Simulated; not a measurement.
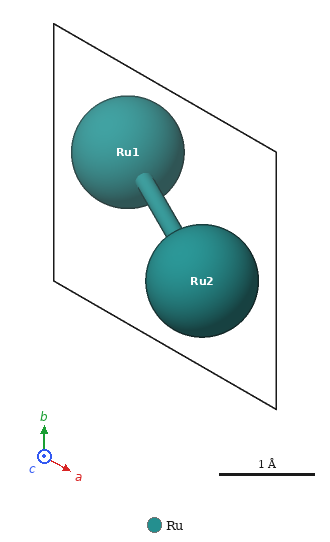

**Figure 1.** The structure (ball-and-stick view of the cell of the calculation, along the c axis; atoms are numbered from 1 in the order of the input). An atom can appear more than once, as a periodic image. Near neighbours in the periodic cell (some may lie outside the picture): Ru has 12 Ru at 2.65 to 2.71 Å.

# From Ru to Mo

System: Ru (P6₃/mmc, 2 atoms in the cell).
Method of the first run: DFT r2SCAN, scalar-relativistic, plane waves, PAW, no spin polarisation.
System of the second run: Mo (2 atoms in the cell).

On the first run: The structure derives from a Materials Project entry. On the second run: The structure was made by swapping elements on the sites of another compound; it need not be a known phase. It belongs to a series of runs on one base structure; here: Ru -> Mo on all its sites. Text and figures count atoms from 1; the logs count them from 0 in places.

Input, the first run:
```yaml
crystal:
  lattice:
    - [2.7078263433, 0.0, 0.0]
    - [-1.3539131716, 2.3450464023, 0.0]
    - [0.0, 0.0, 4.26810178]
  atoms:
    - { symbol: Ru, position: [0.33333333, 0.66666667, 0.25] }
    - { symbol: Ru, position: [0.66666667, 0.33333333, 0.75] }
basis:
  ecutwfc: 500
kpoints:
  mp_grid: { grid: [6, 6, 4] }
hamiltonian:
  xc: r2scan
scf:
  occupations: { method: gaussian, width: 0.1 }
output:
  forces: true
  stress: true
  eigenvalues: true
```

Command:
```bash
dft run input.yaml --threads 1 --pin off --max-ram 2560MiB --backend cpu --events-out ev --progress --plain --runs-dir out
```

Hardware: 1 thread of Intel Xeon @ 2.50GHz (Skylake/Cascade Lake), 189 GiB of memory available, shared host.

Output, shortened to warnings, some set-up lines, iterations and results (the first run):
```
Basis set: ecut = 500 eV, 687 PW (Γ), exchange–correlation on 80×80×128 points (64 copies of the dense FFT grid, shifted against one another)
Symmetry: 24 space group operations
k-points: 21 of 144
Initial density: superposition of atomic densities (neutral atoms: chi_scale 0, normalization atom), corrected by the library's trained network
[...]
SCF iter   1: F=—  HF=-11781.318345 eV  |F-HF|=—  |Δ(HF+E_count)|=         —  Δρ=1.13e-2  dr2=1.01e-2  dr2_τ=1.43e-2  ethr=1.77e-3  ⟨swp⟩=4.9  Hψ=1711  notcnv=0
SCF iter   2: F=—  HF=-11781.340104 eV  |F-HF|=—  |Δ(HF+E_count)|=   2.18e-2  Δρ=6.39e-3  dr2=2.69e-3  dr2_τ=2.00e-4  ethr=3.15e-5  ⟨swp⟩=2.0  Hψ=967  notcnv=0  defer=1
SCF iter   3: F=—  HF=-11781.343205 eV  |F-HF|=—  |Δ(HF+E_count)|=   3.10e-3  Δρ=1.07e-3  dr2=1.96e-4  dr2_τ=3.66e-5  ethr=8.41e-6  ⟨swp⟩=2.0  Hψ=586  notcnv=0  defer=1
SCF iter   4: F=—  HF=-11781.343307 eV  |F-HF|=—  |Δ(HF+E_count)|=   1.02e-4  Δρ=2.93e-4  dr2=1.18e-5  dr2_τ=2.03e-6  ethr=6.13e-7  ⟨swp⟩=2.1  Hψ=697  notcnv=0  defer=1
SCF iter   5: F=—  HF=-11781.343344 eV  |F-HF|=—  |Δ(HF+E_count)|=   3.69e-5  Δρ=7.34e-5  dr2=5.82e-7  dr2_τ=2.06e-7  ethr=3.68e-8  ⟨swp⟩=2.0  Hψ=750  notcnv=0  defer=1
SCF iter   6: F=-11781.343345 eV  HF=-11781.343345 eV  |F-HF|=2.79e-8  |Δ(HF+E_count)|=   1.00e-6  Δρ=1.42e-5  dr2=2.04e-8  dr2_τ=1.70e-9  ethr=3.13e-10  ⟨swp⟩=6.4  Hψ=2007  …
SCF 1 converged in 6 iterations: F = -11781.343345 eV  dr2 = 2.04e-8
SCF converged after 6 iterations
Free energy (F): -11781.343345 eV
Harris-Foulkes:  -11781.343345 eV  (|F-HF|=2.79e-8)
Internal energy: -11781.328014 eV  (E = F + TS)
E sigma→0 (E₀):  -11781.335679 eV
Entropy (-TS):   -0.015331 eV (-7.666 meV/atom)
Fermi energy:    23.690088 eV
--- Per-component energies (eV) ---
  E_band       = -136.523381
  E_kinetic    = 1028.307132
  E_local      = -2509.640322  (includes V_loc(G=0)·N_el)
  E_nonlocal   = 685.664802
  E_hartree    = 806.075898
  E_xc         = -368.526044
  E_vxc        = -533.904437  (∫ρ·V_xc dr)
  E_paw        = -6957.722415  (= ΣΔE_a)
  E_vpaw       = -456.678544  (= ΣTr[D̂ρ^β])
  E_aug_tail   = 0.000200  (compensation charges beyond the density's cutoff)
  E_vtau       = 37.571946  (kinetic-family band-sum trace: ∫τ·v_τ [+ j·A + Jᵃ·Aᵃ] dr)
  E_ewald      = -4464.865355
  E_core_change = -0.621911  (= ΣΔE_core)
  E_smearing   = -0.015331  (= −TS)
  E_closure    = 0.000000  (closes the sum)
  Σ components = -11781.343345   (vs F -11781.343345, Δ=0.00e0)
--- Forces (eV/Å), atoms counted from 1 ---
  atom   1  Ru     0.00000000     0.00000000    -0.00000000
  atom   2  Ru     0.00000000    -0.00000000     0.00000000
  max |Σ_I F_I| component: 3.70e-17 eV/Å
--- Stress (GPa, compression-positive) ---
        1.039544       0.000000      -0.000000
       -0.000000       1.039544       0.000000
       -0.000000       0.000000      -3.928392
  P = ⅓ Tr σ = -0.6164 GPa (-6.164 kbar)
```

For the second run the input was changed thus:
```diff
-    - [2.7078263433, 0.0, 0.0]
-    - [-1.3539131716, 2.3450464023, 0.0]
-    - [0.0, 0.0, 4.26810178]
+    - [2.8031451152, 0.0, 0.0]
+    - [-1.4015725576, 2.4275948803, 0.0]
+    - [0.0, 0.0, 4.4247628419]
-    - { symbol: Ru, position: [0.33333333, 0.66666667, 0.25] }
-    - { symbol: Ru, position: [0.66666667, 0.33333333, 0.75] }
+    - { symbol: Mo, position: [0.3333333333, 0.6666666667, 0.25] }
+    - { symbol: Mo, position: [0.6666666667, 0.3333333333, 0.75] }
```

What does this change do to the results?

The total energies belong to different systems, so their difference says nothing on which is more stable or more accurate. The pressure goes from −0.62 to 12.79 GPa. The volume per atom goes from 13.55 to 15.06 Å³. The number of SCF iterations is the same. The plane waves at Γ go from 687 to 761.

Output, shortened to warnings, some set-up lines, iterations and results (the second run):
```
Basis set: ecut = 500 eV, 761 PW (Γ), exchange–correlation on 96×96×144 points (64 copies of the dense FFT grid, shifted against one another)
Symmetry: 24 space group operations
k-points: 21 of 144
Initial density: superposition of atomic densities (neutral atoms: chi_scale 0, normalization atom), corrected by the library's trained network
[...]
SCF iter   1: F=—  HF=-9934.013809 eV  |F-HF|=—  |Δ(HF+E_count)|=         —  Δρ=1.13e-2  dr2=1.37e-2  dr2_τ=2.32e-2  ethr=1.77e-3  ⟨swp⟩=5.1  Hψ=1752  notcnv=0
SCF iter   2: F=—  HF=-9934.020636 eV  |F-HF|=—  |Δ(HF+E_count)|=   6.83e-3  Δρ=6.76e-3  dr2=5.16e-3  dr2_τ=2.66e-4  ethr=4.88e-5  ⟨swp⟩=1.3  Hψ=564  notcnv=0
SCF iter   3: F=—  HF=-9934.021664 eV  |F-HF|=—  |Δ(HF+E_count)|=   1.03e-3  Δρ=6.24e-4  dr2=7.16e-5  dr2_τ=2.24e-5  ethr=1.84e-5  ⟨swp⟩=2.6  Hψ=630  notcnv=0
SCF iter   4: F=—  HF=-9934.021666 eV  |F-HF|=—  |Δ(HF+E_count)|=   1.16e-6  Δρ=2.13e-4  dr2=7.30e-6  dr2_τ=2.11e-6  ethr=2.56e-7  ⟨swp⟩=2.0  Hψ=669  notcnv=0
SCF iter   5: F=—  HF=-9934.021668 eV  |F-HF|=—  |Δ(HF+E_count)|=   2.05e-6  Δρ=6.13e-5  dr2=6.17e-7  dr2_τ=1.72e-7  ethr=2.61e-8  ⟨swp⟩=2.0  Hψ=626  notcnv=0
SCF iter   6: F=-9934.021668 eV  HF=-9934.021668 eV  |F-HF|=3.57e-8  |Δ(HF+E_count)|=   3.68e-8  Δρ=1.56e-5  dr2=2.89e-8  dr2_τ=6.65e-9  ethr=3.57e-10  ⟨swp⟩=5.1  Hψ=1662  …
SCF 1 converged in 6 iterations: F = -9934.021668 eV  dr2 = 2.89e-8
SCF converged after 6 iterations
Free energy (F): -9934.021668 eV
Harris-Foulkes:  -9934.021668 eV  (|F-HF|=3.57e-8)
Internal energy: -9934.011008 eV  (E = F + TS)
E sigma→0 (E₀):  -9934.016338 eV
Entropy (-TS):   -0.010659 eV (-5.330 meV/atom)
Fermi energy:    21.598349 eV
--- Per-component energies (eV) ---
  E_band       = -105.128895
  E_kinetic    = 885.703405
  E_local      = -1517.505624  (includes V_loc(G=0)·N_el)
  E_nonlocal   = 287.279370
  E_hartree    = 505.127548
  E_xc         = -358.045772
  E_vxc        = -514.622286  (∫ρ·V_xc dr)
  E_paw        = -6435.507041  (= ΣΔE_a)
  E_vpaw       = -290.628721  (= ΣTr[D̂ρ^β])
  E_aug_tail   = 0.000006  (compensation charges beyond the density's cutoff)
  E_vtau       = 34.389218  (kinetic-family band-sum trace: ∫τ·v_τ [+ j·A + Jᵃ·Aᵃ] dr)
  E_ewald      = -3300.620493
  E_core_change = -0.442407  (= ΣΔE_core)
  E_smearing   = -0.010659  (= −TS)
  E_closure    = -0.000000  (closes the sum)
  Σ components = -9934.021668   (vs F -9934.021668, Δ=0.00e0)
--- Forces (eV/Å), atoms counted from 1 ---
  atom   1  Mo     0.00000000    -0.00000000     0.00000000
  atom   2  Mo     0.00000000     0.00000000     0.00000000
  max |Σ_I F_I| component: 9.25e-18 eV/Å
--- Stress (GPa, compression-positive) ---
       13.176536       0.000000      -0.000000
        0.000000      13.176536      -0.000000
       -0.000000      -0.000000      12.023943
  P = ⅓ Tr σ = 12.7923 GPa (127.923 kbar)
```

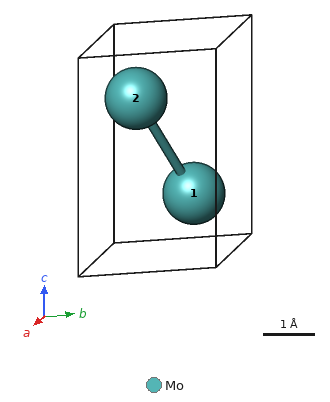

**Figure 2.** The input structure of the second run (ball-and-stick view of the cell of the calculation, seen slightly off an axis; atoms are numbered from 1 in the order of the input). An atom can appear more than once, as a periodic image.

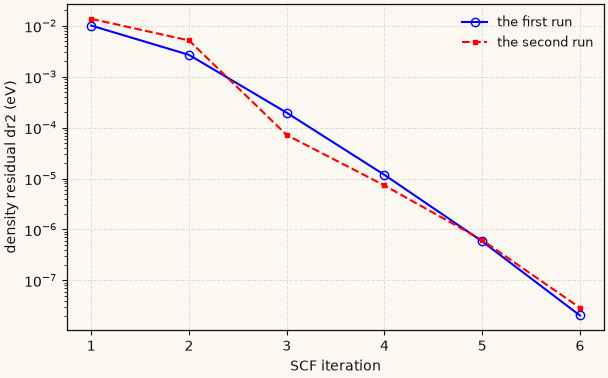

**Figure 3.** Convergence of the two runs: density residual dr2 against the SCF iteration. The first run takes 6 iterations in all, and the second run takes 6.

The two runs side by side:

```tsv
quantity	the first run	the second run
outcome	converged	converged
free energy per atom (eV)	−5890.6717	−4967.0108
energy per atom, smearing taken to zero (eV)	−5890.6678	−4967.0082
gap on the mesh (eV)	0.00	0.00
pressure (GPa)	−0.62	12.79
volume per atom (Å³)	13.55	15.06
largest force (eV/Å)	0.000	0.000
SCF iterations	6	6
irreducible k-points	21	21
plane waves at Γ	687	761
wall time (shared host)	3.7 s	2.8 s
```

For the second run: The cell is under a pressure of 12.8 GPa at this level, so it is not at its volume of zero pressure.
